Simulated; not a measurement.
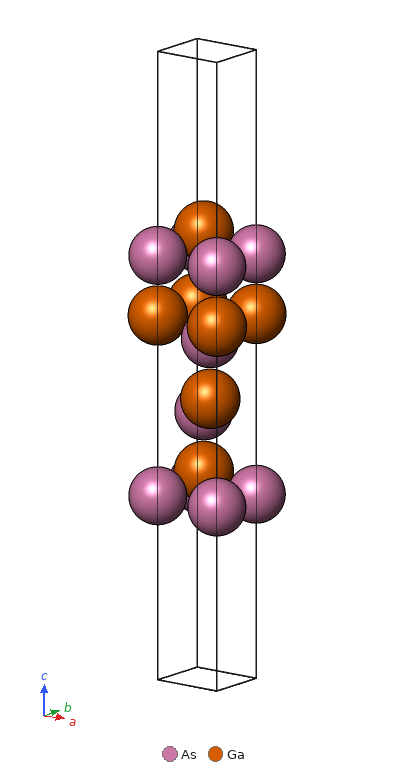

Space-filling representation of a periodic structure, projected slightly off an axis. The outline marks the simulation cell. Cell: a = 4.001 Å, b = 4.001 Å, c = 25.617 Å, α = 90.00°, β = 90.00°, γ = 120.00°.

The formula is GaAs. It has 8 atoms to the cell (4 Ga, 4 As).

It goes back to a structure based on an entry of the Crystallography Open Database, from which, or from its relaxed cell, a slab was cut. Earlier steps of the study may have refined or changed the cell and positions. It was run through an electronic-structure code as a DFT input.

At this level of theory the cell isn't at rest (forces up to 0.6 eV/Å), so its distances can differ from those at equilibrium, the more so the softer the solid.

Time and hardware: a run of the PBEsol single point behind this (8 atoms in its input) took 43 s of wall time on one thread of AMD EPYC 7R43 (Zen 3), with a peak memory of 0.67 GiB. The host was shared, so the time is rough. The program was a development build.
